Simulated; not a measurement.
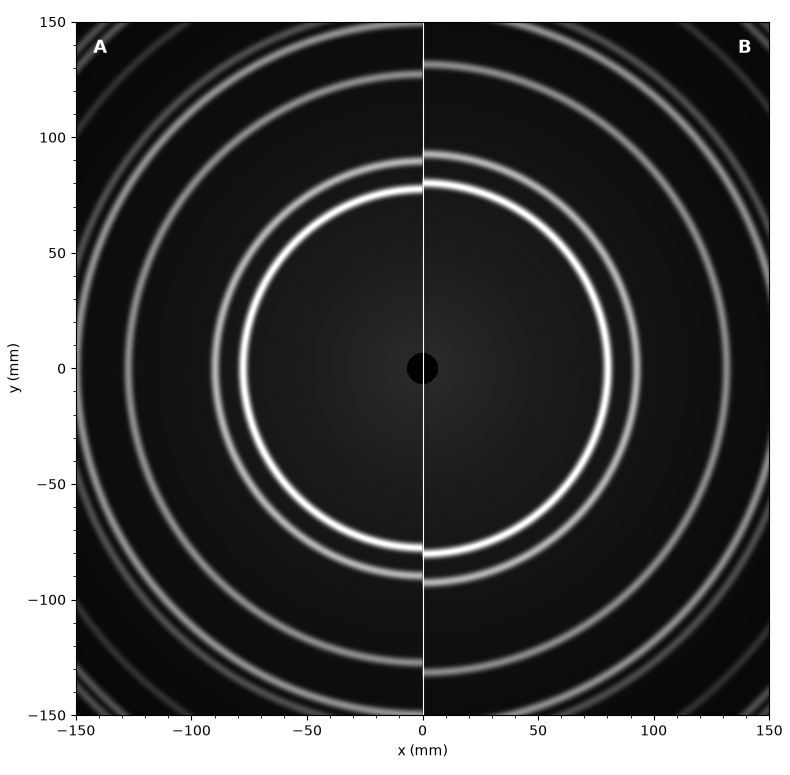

Simulated X-ray powder rings on a flat area detector normal to the beam: λ = 0.1665 Å, sample-to-detector distance 950 mm, axes in mm from the beam centre, for a fine-grained powder without texture. Kinematic intensities with B = 0.5 Å² for all atoms, without absorption; brightness goes as intensity to the power 0.5, clipped at the top. Reflections closer than the ring width show as one ring. The left and right halves show two different samples, each scaled to its strongest ring.

Both are Ni in Fm-3m, with cells of different size. Origins: A, coordinates from a relaxation with the program, DFT, revPBE, plane waves (420 eV) with PAW, scalar-relativistic; B, coordinates from a relaxation with the program, DFT, LDA (PW92), plane waves (420 eV) with PAW, scalar-relativistic.

Question: Which half has the larger cell, and by how much?

Answer: Half A: the volume of B is 9.3 % smaller than that of A, and a larger cell draws the rings inwards on average.
A: a = 3.538 Å, b = 3.538 Å, c = 3.538 Å, α = 90.00°, β = 90.00°, γ = 90.00°; 111 at 77.6 mm (d = 2.04 Å), 200 at 89.7 mm (d = 1.769 Å), 220 at 127.3 mm (d = 1.251 Å).
B: a = 3.425 Å, b = 3.425 Å, c = 3.425 Å, α = 90.00°, β = 90.00°, γ = 90.00°; 111 at 80.2 mm (d = 1.977 Å), 200 at 92.7 mm (d = 1.712 Å), 220 at 131.6 mm (d = 1.211 Å).

Timing: of two timed runs behind this, the shorter took 4.6 s of wall time and the longer 7.1 s, on 1 to 4 threads (processor not recorded). Among them: revPBE relaxation, 7.1 s on one thread. The program was a development build.
